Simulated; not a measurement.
**What a change does: geometry relaxation on Ta₃N₅**

System: Ta₃N₅ (Cmcm, 16 atoms in the cell).
Method of run 1: DFT, r2SCAN, plane waves, PAW, no spin polarisation.

The structure derives from an entry of the Crystallography Open Database. The geometry comes from this level: PBE. Text and figures count atoms from 1; the logs count them from 0 in places.

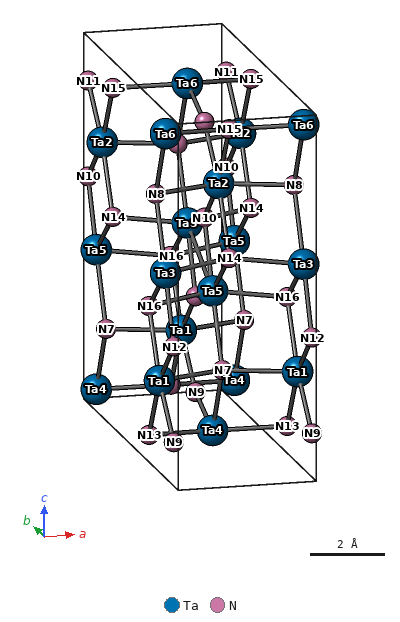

The input geometry (ball-and-stick view of the cell 2 times as large as that of the calculation, set on its symmetry axes, seen slightly off an axis; atoms are numbered from 1 in the order of the input).

Input, run 1:
```yaml
crystal:
  lattice:
    - [1.9506736017, -5.1525375389, 0.0]
    - [1.9506736017, 5.1525375389, 0.0]
    - [0.0, 0.0, 10.3405440998]
  atoms:
    - { symbol: Ta, position: [0.8022747077, 0.1977252923, 0.25] }
    - { symbol: Ta, position: [0.1977252923, 0.8022747077, 0.75] }
    - { symbol: Ta, position: [0.8666234391, 0.1333765609, 0.5595117774] }
    - { symbol: Ta, position: [0.1333765609, 0.8666234391, 0.0595117774] }
    - { symbol: Ta, position: [0.1333765609, 0.8666234391, 0.4404882226] }
    - { symbol: Ta, position: [0.8666234391, 0.1333765609, 0.9404882226] }
    - { symbol: "N", position: [0.2367475268, 0.7632524732, 0.25] }
    - { symbol: "N", position: [0.7632524732, 0.2367475268, 0.75] }
    - { symbol: "N", position: [0.953064918, 0.046935082, 0.1192404892] }
    - { symbol: "N", position: [0.046935082, 0.953064918, 0.6192404892] }
    - { symbol: "N", position: [0.046935082, 0.953064918, 0.8807595108] }
    - { symbol: "N", position: [0.953064918, 0.046935082, 0.3807595108] }
    - { symbol: "N", position: [0.691424607, 0.308575393, 0.0739309116] }
    - { symbol: "N", position: [0.308575393, 0.691424607, 0.5739309116] }
    - { symbol: "N", position: [0.308575393, 0.691424607, 0.9260690884] }
    - { symbol: "N", position: [0.691424607, 0.308575393, 0.4260690884] }
kpoints:
  mp_grid: { grid: [6, 6, 2] }
hamiltonian:
  xc: r2scan
scf:
  occupations: { method: fermi_dirac, width: 0.02 }
relax:
  f_tol: 0.005
  cell: {}
```

Command:
```bash
dft run input.yaml --threads 8 --pin off --max-ram 20275MiB --backend cpu --events-out ev --progress --plain --runs-dir out
```

Hardware: 8 threads of Arm Neoverse V2, 24 GiB of memory available, shared host.

Output, shortened to warnings, some set-up lines, iterations and results (run 1):
```
Basis set: ecut = 500 eV, 5293 PW (Γ), exchange–correlation on 180×180×320 points (64 copies of the dense FFT grid, shifted against one another)
Symmetry: 8 space group operations
k-points: 26 of 72
Initial density: superposition of atomic densities (neutral atoms: chi_scale 0, normalization atom), corrected by the library's trained network
[...]
SCF iter   1: F=—  HF=-63534.145087 eV  |F-HF|=—  |Δ(HF+E_count)|=         —  Δρ=1.25e-2  dr2=3.53e-1  dr2_τ=1.39e0  ethr=1.77e-3  ⟨swp⟩=7.3  Hψ=7941  notcnv=0  defer=66
SCF iter   2: F=—  HF=-63534.353266 eV  |F-HF|=—  |Δ(HF+E_count)|=   2.08e-1  Δρ=6.66e-3  dr2=4.61e-2  dr2_τ=1.33e-2  ethr=2.76e-4  ⟨swp⟩=2.4  Hψ=3603  notcnv=0  defer=260
SCF iter   3: F=—  HF=-63534.357477 eV  |F-HF|=—  |Δ(HF+E_count)|=   4.21e-3  Δρ=2.52e-3  dr2=8.21e-3  dr2_τ=9.95e-4  ethr=3.60e-5  ⟨swp⟩=3.0  Hψ=3113  notcnv=0  defer=104
SCF iter   4: F=—  HF=-63534.358460 eV  |F-HF|=—  |Δ(HF+E_count)|=   9.83e-4  Δρ=5.09e-4  dr2=4.83e-4  dr2_τ=1.20e-4  ethr=6.42e-6  ⟨swp⟩=2.0  Hψ=2653  notcnv=0  defer=104
SCF iter   5: F=—  HF=-63534.358504 eV  |F-HF|=—  |Δ(HF+E_count)|=   4.36e-5  Δρ=1.80e-4  dr2=8.82e-5  dr2_τ=6.81e-6  ethr=3.78e-7  ⟨swp⟩=2.0  Hψ=2860  notcnv=0  defer=104
[... 51 lines ...]
SCF iter   3: F=—  HF=-63534.408690 eV  |F-HF|=—  |Δ(HF+E_count)|=   1.74e-7  Δρ=3.12e-6  dr2=1.76e-8  dr2_τ=5.35e-9  ethr=6.37e-11  ⟨swp⟩=2.0  Hψ=3120  notcnv=0
SCF iter   4: F=—  HF=-63534.408690 eV  |F-HF|=—  |Δ(HF+E_count)|=   2.34e-9  Δρ=5.75e-7  dr2=4.84e-10  dr2_τ=1.19e-10  ethr=1.38e-11  ⟨swp⟩=2.0  Hψ=3116  notcnv=0
SCF iter   5: F=-63534.408690 eV  HF=-63534.408690 eV  |F-HF|=1.46e-11  |Δ(HF+E_count)|=  2.11e-10  Δρ=1.30e-7  dr2=2.31e-11  dr2_τ=7.42e-12  ethr=1.00e-12  ⟨swp⟩=5.0  …
SCF 7 converged in 5 iterations: F = -63534.408690 eV  dr2 = 2.31e-11
relax step   7: F+E_penalty+E_count = -63534.40869047 eV  Δ(F+E_penalty+E_count) = +1.239e-3 eV  max|allowed force component| = 1.611e-3 eV/Å  Δτ_max = 0.0000 Å  P = +0.001 …
basis re-selected at this cell: Δ(F+E_penalty+E_count) = +1.239e-3 eV, ΔP = +0.001 GPa vs the last step (what re-selecting the basis moved, of the pressure what is left beyond the Pulay correction that the steps carried, after the strain that the cell walked since its last selection, with what the …
SCF converged after 5 iterations
Free energy (F): -63534.408690 eV
Harris-Foulkes:  -63534.408690 eV  (|F-HF|=1.46e-11)
Internal energy: -63534.408690 eV  (E = F + TS)
E sigma→0 (E₀):  -63534.408690 eV
Fermi energy:    12.471922 eV
--- Per-component energies (eV) ---
  E_band       = -1115.753140
  E_kinetic    = 3505.222245
  E_local      = -7474.413206  (includes V_loc(G=0)·N_el)
  E_nonlocal   = 538.281460
  E_hartree    = 2647.459490
  E_xc         = -1824.040912
  E_vxc        = -2176.293155  (∫ρ·V_xc dr)
  E_paw        = -51825.850153  (= ΣΔE_a)
  E_vpaw       = -918.035428  (= ΣTr[D̂ρ^β])
  E_aug_tail   = 0.000640  (compensation charges beyond the density's cutoff)
  E_vtau       = 114.565251  (kinetic-family band-sum trace: ∫τ·v_τ [+ j·A + Jᵃ·Aᵃ] dr)
  E_ewald      = -9096.234928
  E_core_change = -4.833327  (= ΣΔE_core)
  E_smearing   = -0.000000  (= −TS)
  E_closure    = 0.000000  (closes the sum)
  Σ components = -63534.408690   (vs F -63534.408690, Δ=0.00e0)
--- Forces (eV/Å), atoms counted from 1 ---
  atom   1  Ta     0.00000000    -0.00083829    -0.00000000
  atom   2  Ta     0.00000000     0.00083829     0.00000000
  atom   3  Ta     0.00000000     0.00107695    -0.00047313
  atom   4  Ta     0.00000000    -0.00107695    -0.00047313
  atom   5  Ta     0.00000000    -0.00107695     0.00047313
  atom   6  Ta     0.00000000     0.00107695     0.00047313
  atom   7  N      0.00000000    -0.00028107    -0.00000000
  atom   8  N      0.00000000     0.00028107     0.00000000
  atom   9  N      0.00000000     0.00088313     0.00161083
  atom  10  N     -0.00000000    -0.00088313     0.00161083
  atom  11  N     -0.00000000    -0.00088313    -0.00161083
  atom  12  N      0.00000000     0.00088313    -0.00161083
  atom  13  N     -0.00000000     0.00076859     0.00009917
[...]
```

For run 2 the input was changed thus:
```diff
-  xc: r2scan
+  xc: pbesol
```

What does this change do to the results?

The total energies belong to different methods, so their difference says nothing on which is more stable or more accurate. The volume per atom goes from 12.79 to 12.67 Å³. The functional changes from r2SCAN to PBEsol. The SCF takes 54 iterations over all geometry steps against 47. The default cutoff goes from 500 to 420 eV with the change. On the same kind of shared host run 2 took about 0.6 times as long.

Output, shortened to warnings, some set-up lines, iterations and results (run 2):
```
Basis set: ecut = 420 eV, 4117 PW (Γ), exchange–correlation on 80×80×144 points (8 copies of the dense FFT grid, shifted against one another)
Symmetry: 8 space group operations
k-points: 26 of 72
Initial density: superposition of atomic densities (neutral atoms: chi_scale 0, normalization atom), corrected by the library's trained network
[...]
SCF iter   1: F=—  HF=-62642.046055 eV  |F-HF|=—  |Δ(HF+E_count)|=         —  Δρ=1.27e-2  dr2=2.86e-1  ethr=1.77e-3  ⟨swp⟩=7.2  Hψ=7863  notcnv=0  defer=72
SCF iter   2: F=—  HF=-62641.983584 eV  |F-HF|=—  |Δ(HF+E_count)|=   6.25e-2  Δρ=3.66e-3  dr2=1.99e-2  ethr=2.24e-4  ⟨swp⟩=2.0  Hψ=3436  notcnv=0  defer=255
SCF iter   3: F=—  HF=-62641.981361 eV  |F-HF|=—  |Δ(HF+E_count)|=   2.22e-3  Δρ=2.03e-3  dr2=5.72e-3  ethr=1.55e-5  ⟨swp⟩=2.0  Hψ=2754  notcnv=0  defer=256
SCF iter   4: F=—  HF=-62641.981068 eV  |F-HF|=—  |Δ(HF+E_count)|=   2.94e-4  Δρ=6.83e-4  dr2=1.15e-3  ethr=4.47e-6  ⟨swp⟩=2.2  Hψ=2766  notcnv=0  defer=256
SCF iter   5: F=—  HF=-62641.981002 eV  |F-HF|=—  |Δ(HF+E_count)|=   6.53e-5  Δρ=1.72e-4  dr2=8.92e-5  ethr=8.95e-7  ⟨swp⟩=2.3  Hψ=2849  notcnv=0  defer=256
[... 62 lines ...]
SCF iter   3: F=—  HF=-62642.081244 eV  |F-HF|=—  |Δ(HF+E_count)|=   2.63e-9  Δρ=9.09e-7  dr2=2.77e-9  ethr=4.36e-12  ⟨swp⟩=2.1  Hψ=2691  notcnv=0
SCF iter   4: F=—  HF=-62642.081244 eV  |F-HF|=—  |Δ(HF+E_count)|=   3.06e-9  Δρ=7.01e-7  dr2=1.27e-9  ethr=2.16e-12  ⟨swp⟩=2.0  Hψ=2971  notcnv=0
SCF iter   5: F=-62642.081244 eV  HF=-62642.081244 eV  |F-HF|=8.00e-11  |Δ(HF+E_count)|=  7.35e-10  Δρ=2.34e-7  dr2=1.22e-10  ethr=1.00e-12  ⟨swp⟩=3.5  Hψ=7837  notcnv=0
SCF 9 converged in 5 iterations: F = -62642.081244 eV  dr2 = 1.22e-10
relax step   9: F+E_penalty+E_count = -62642.08124375 eV  Δ(F+E_penalty+E_count) = +1.699e-4 eV  max|allowed force component| = 1.141e-3 eV/Å  Δτ_max = 0.0000 Å  P = -0.001 …
basis re-selected at this cell: Δ(F+E_penalty+E_count) = +1.699e-4 eV, ΔP = -0.001 GPa vs the last step (what re-selecting the basis moved, of the pressure what is left beyond the Pulay correction that the steps carried, after the strain that the cell walked since its last selection, with what the …
SCF converged after 5 iterations
Free energy (F): -62642.081244 eV
Harris-Foulkes:  -62642.081244 eV  (|F-HF|=8.00e-11)
Internal energy: -62642.081244 eV  (E = F + TS)
E sigma→0 (E₀):  -62642.081244 eV
Fermi energy:    12.486076 eV
--- Per-component energies (eV) ---
  E_band       = -999.040917
  E_kinetic    = 3491.589534
  E_local      = -7457.302859  (includes V_loc(G=0)·N_el)
  E_nonlocal   = 561.494536
  E_hartree    = 2633.847154
  E_xc         = -1894.125948
  E_vxc        = -1978.624444  (∫ρ·V_xc dr)
  E_paw        = -50860.656475  (= ΣΔE_a)
  E_vpaw       = -883.893010  (= ΣTr[D̂ρ^β])
  E_aug_tail   = 0.001724  (compensation charges beyond the density's cutoff)
  E_ewald      = -9118.491777
  E_core_change = 1.562867  (= ΣΔE_core)
  E_smearing   = -0.000000  (= −TS)
  E_closure    = 0.000000  (closes the sum)
  Σ components = -62642.081244   (vs F -62642.081244, Δ=0.00e0)
--- Forces (eV/Å), atoms counted from 1 ---
  atom   1  Ta    -0.00000000     0.00017452    -0.00000000
  atom   2  Ta     0.00000000    -0.00017452     0.00000000
  atom   3  Ta     0.00000000     0.00114112     0.00028261
  atom   4  Ta    -0.00000000    -0.00114112     0.00028261
  atom   5  Ta    -0.00000000    -0.00114112    -0.00028261
  atom   6  Ta     0.00000000     0.00114112    -0.00028261
  atom   7  N     -0.00000000     0.00000419    -0.00000000
  atom   8  N      0.00000000    -0.00000419     0.00000000
  atom   9  N     -0.00000000     0.00037019     0.00044638
  atom  10  N      0.00000000    -0.00037019     0.00044638
  atom  11  N      0.00000000    -0.00037019    -0.00044638
  atom  12  N     -0.00000000     0.00037019    -0.00044638
  atom  13  N     -0.00000000     0.00023758    -0.00013337
  atom  14  N      0.00000000    -0.00023758    -0.00013337
  atom  15  N      0.00000000    -0.00023758     0.00013337
  atom  16  N     -0.00000000     0.00023758     0.00013337
  max |Σ_I F_I| component: 1.91e-17 eV/Å
--- Stress (GPa, compression-positive) ---
       -0.004039      -0.000000       0.000000
[...]
```

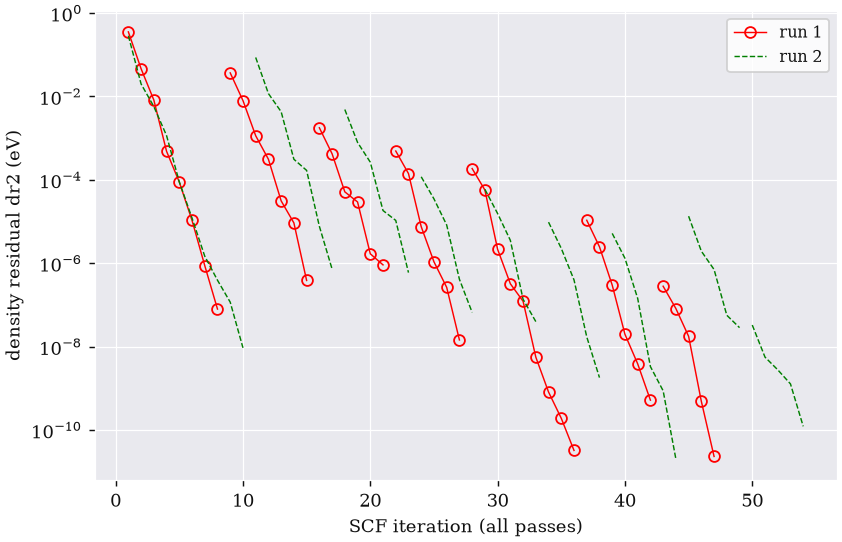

Convergence of the two runs: density residual dr2 against the SCF iteration. A break in a curve parts two SCF passes. Run 1 takes 47 iterations in all, and run 2 takes 54.

The two runs side by side:

```tsv
quantity	run 1	run 2
outcome	converged	converged
free energy per atom (eV)	−3970.9005	−3915.1301
pressure (GPa)	0.00	0.00
volume per atom (Å³)	12.79	12.67
largest force (eV/Å)	0.002	0.001
SCF iterations	47	54
irreducible k-points	26	26
wall time (shared host)	39 s	23 s
```

For both runs: Spin–orbit coupling is left out, which matters for Ta.
